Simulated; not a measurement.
```xyz
2
Lattice="3.1904 0.0000 0.0000 0.0000 3.1904 0.0000 0.0000 0.0000 3.1904" Properties=species:S:1:pos:R:3 pbc="T T T"
Hf    0.0000    0.0000    0.0000
Os    1.5952    1.5952    1.5952
```

Space group Pm-3m; changed on purpose from its base cell (strain -0.015 along x and y, -0.015 along z, atoms carried along); computed pressure about 8 GPa in this cell; computed without spin polarisation.

Method: DFT PBEsol, scalar-relativistic, plane waves, PAW.

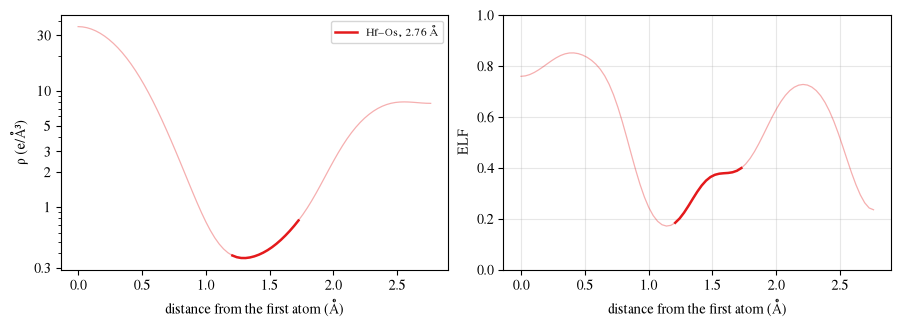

HfOs. Valence electron density and electron localisation function along straight lines between neighbouring atoms. Thin, pale parts lie inside the atomic spheres.

Core electrons are frozen (PAW), and the valence fields are smoothed inside the atomic spheres.

What can be read from the curves?

Answer. Hf–Os (2.76 Å): ρ is about 0.38 e/Å³ halfway; the ELF is about 0.30 at the midpoint.

Time and hardware: the PBEsol single point behind this (2 atoms in its input) took 7.5 s on one thread of Arm Neoverse V1, with a peak memory of 0.38 GiB. The host was shared, so the time is rough. The program was a development build.
